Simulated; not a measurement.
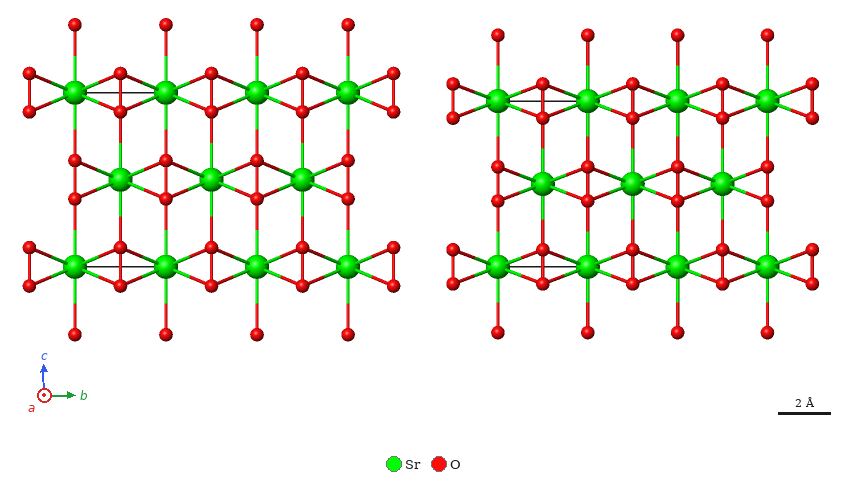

Two geometries of crystalline SrO2 (set up in I4/mmm), drawn at one scale. One is the start of a relaxation, the other its converged end. A ball-and-stick model of the conventional cell (2 times the calculation's cell), repeated 1 × 3 × 1 with one cell outlined, seen along the a axis. Lengths and directions refer to the drawn axes.

All numbers below come from DFT, PAW plane waves, PBE. (plane-wave cutoff 420 eV; k-point mesh 6 × 6 × 6; occupations fermi dirac; smearing width 0.1 eV; no spin polarisation; cell and atoms relaxed; at most 40 steps)

**Which geometry has the lower energy?**

The left one is the relaxed one. The largest moves relative to the cell, 0.049 Å, are those of O atoms. Sr stays in place. The volume changes by +7.8 %, with a = b 3.517 → 3.563 Å (+1.3 %), c 6.489 → 6.816 Å (+5.0 %). Among the contacts that change: O–O 1.337 → 1.502 Å, O–Sr 2.576 → 2.657 Å, O–Sr 2.575 → 2.629 Å, Sr–Sr 3.517 → 3.563 Å. Bond angles that change, for instance: Sr–O–Sr 149.9° → 146.8°. The space group stays I4/mmm (No. 139). Over 8 accepted moves (11 points after the start) the energy falls by 142 meV per atom. The largest force component goes from 5.6 to 0.00015 eV/Å. The pressure goes from 14.15 to 0.00 GPa. At 3 points the geometry stayed and the basis and grid were re-selected for the new cell (energy shift of 4.7 meV per atom at most each time).

Cost: the run behind this (3 atoms in its input) took 13 s (wall time) on one thread (processor not recorded). The command was `dft run input.yaml --threads 1 --pin off --max-ram 2560MiB --backend cpu --events-out ev --progress --plain --runs-dir out`. The program was a development build.
